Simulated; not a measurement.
# Zn$_{18}$TeO$_{17}$ (cell with a defect): what the fields show

Input

```
crystal:
  lattice:
    - [4.8457751264, -2.7977095737, -5.2139362918]
    - [-4.8457751264, -2.7977095736, -5.2139362918]
    - [0.0, 5.5954191473, -5.2139362918]
  atoms:
    - { symbol: Zn, position: [0.2775649185, 0.2775649185, 0.9442315852] }
    - { symbol: Zn, position: [0.9442315852, 0.2775649185, 0.2775649185] }
    - { symbol: Zn, position: [0.6108982519, 0.9442315852, 0.9442315852] }
    - { symbol: Zn, position: [0.6108982519, 0.2775649185, 0.6108982519] }
    - { symbol: Zn, position: [0.2775649185, 0.9442315852, 0.2775649185] }
    - { symbol: Zn, position: [0.9442315852, 0.6108982519, 0.9442315852] }
    - { symbol: Zn, position: [0.9442315852, 0.9442315852, 0.6108982519] }
    - { symbol: Zn, position: [0.6108982519, 0.6108982519, 0.2775649185] }
    - { symbol: Zn, position: [0.2775649185, 0.6108982519, 0.6108982519] }
    - { symbol: Zn, position: [0.222009363, 0.5553426963, 0.222009363] }
    - { symbol: Zn, position: [0.8886760297, 0.5553426963, 0.5553426963] }
    - { symbol: Zn, position: [0.5553426963, 0.222009363, 0.222009363] }
    - { symbol: Zn, position: [0.5553426963, 0.5553426963, 0.8886760297] }
    - { symbol: Zn, position: [0.222009363, 0.222009363, 0.5553426963] }
    - { symbol: Zn, position: [0.8886760297, 0.8886760297, 0.222009363] }
    - { symbol: Zn, position: [0.8886760297, 0.222009363, 0.8886760297] }
    - { symbol: Zn, position: [0.5553426963, 0.8886760297, 0.5553426963] }
    - { symbol: Zn, position: [0.222009363, 0.8886760297, 0.8886760297] }
    - { symbol: Te, position: [0.151220637, 0.151220637, 0.8178873037] }
    - { symbol: O, position: [0.8178873037, 0.151220637, 0.151220637] }
    - { symbol: O, position: [0.4845539703, 0.8178873037, 0.8178873037] }
    - { symbol: O, position: [0.4845539703, 0.151220637, 0.4845539703] }
    - { symbol: O, position: [0.151220637, 0.8178873037, 0.151220637] }
    - { symbol: O, position: [0.8178873037, 0.4845539703, 0.8178873037] }
    - { symbol: O, position: [0.8178873037, 0.8178873037, 0.4845539703] }
    - { symbol: O, position: [0.4845539703, 0.4845539703, 0.151220637] }
    - { symbol: O, position: [0.151220637, 0.4845539703, 0.4845539703] }
    - { symbol: O, position: [0.0956650815, 0.4289984148, 0.0956650815] }
    - { symbol: O, position: [0.7623317481, 0.4289984148, 0.4289984148] }
    - { symbol: O, position: [0.4289984148, 0.0956650815, 0.0956650815] }
    - { symbol: O, position: [0.4289984148, 0.4289984148, 0.7623317481] }
    - { symbol: O, position: [0.0956650815, 0.0956650815, 0.4289984148] }
    - { symbol: O, position: [0.7623317481, 0.7623317481, 0.0956650815] }
    - { symbol: O, position: [0.7623317481, 0.0956650815, 0.7623317481] }
    - { symbol: O, position: [0.4289984148, 0.7623317481, 0.4289984148] }
    - { symbol: O, position: [0.0956650815, 0.7623317481, 0.7623317481] }
  host:
    lattice:
      - [3.2305167509, 0.0, 0.0]
      - [-1.6152583754, 2.7977095737, 0.0]
      - [0.0, 0.0, 5.2139362918]
    atoms:
      - { symbol: Zn, position: [0.6666666667, 0.3333333333, 0.5006385777] }
      - { symbol: Zn, position: [0.3333333333, 0.6666666667, 0.0006385777] }
      - { symbol: O, position: [0.6666666667, 0.3333333333, 0.8796714223] }
      - { symbol: O, position: [0.3333333333, 0.6666666667, 0.3796714223] }
basis:
  ecutwfc: 420
  xc_grid: 2
kpoints:
  mp_grid: { grid: [2, 2, 2], shift: [0.5, 0.5, 0.5] }
hamiltonian:
  xc: pbesol
scf:
  occupations: { method: gaussian, width: 0.02 }
output:
  forces: true
  stress: false
  eigenvalues: true
  charged_corrections: { defect_position: [0.15122064, 0.15122064, 0.8178873] }
  write_density: true
  write_potential: true
  elf: true
  volumetric_format: npy
relax:
  adjacent_minimum: "off"
  f_tol: 0.03
  max_steps: 40
```

Command:

```sh
dft run input.yaml --threads 8 --pin off --max-ram 16384MiB --backend cpu --events-out ev --progress --plain --runs-dir out
```

The fields are those of the run's last geometry, not of the input's.

Level of theory: DFT PBEsol, scalar-relativistic, plane waves, PAW.

The density is the valence pseudo-density of a PAW calculation; it isn't the true density close to the nuclei.

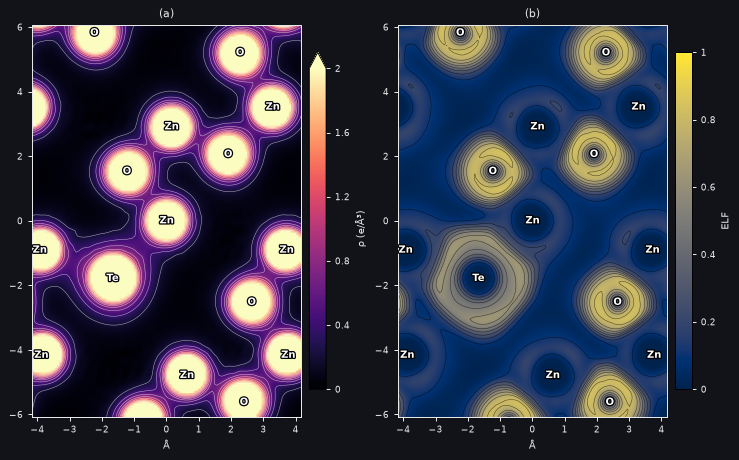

Figure 1. (a) valence electron density; (b) ELF on the (11̄0) plane of the calculation cell.

> What do the fields say about this system?

The section cuts through Zn, Te and O sites. Zn–Te (2.44 Å): the density is about 0.51 e/Å³ at the midpoint; the ELF is about 0.55 at the midpoint. Zn–O (1.95 Å): the density is about 0.63 e/Å³ at the midpoint; the ELF peaks at about 0.85 in the valence shell of O, 0.6 Å from its nucleus, and is about 0.25 at the midpoint: no shared electron pair shows on this line. The density dies away to nearly zero in the voids.

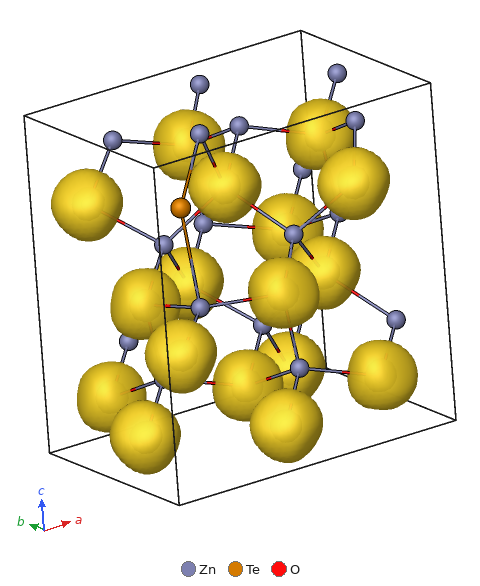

Figure 2. Isosurface of the ELF at 0.7 (yellow), seen slightly off an axis. Core shells and regions of very low density are left out. Sticks mark near contacts.

> Identify the bonds, lone pairs and shells in this picture.

The surface consists of 17 regions wrapped around O (the valence shell of each), counted in one cell of 36 atoms. Any copies at cell faces, edges or corners count once.


Zn–O (1.90 Å): the ELF peaks at about 0.85 in the valence shell of O, 0.6 Å from its nucleus, and is about 0.30 at the midpoint (no shared electron pair shows on this line). Zn–Te (2.43 Å): the ELF is about 0.60 at the midpoint.

> Metal or insulator at this level of theory?

It is gapped, with a Kohn–Sham gap of 1.4 eV on the k-point mesh (the band edges may lie off the mesh, which would make the gap smaller).

The PBEsol relaxation behind this (36 atoms in its input) took 45 s of wall time on 8 threads of Arm Neoverse V1, with a peak memory of 1.2 GiB. The machine was shared, and the program was a development build.
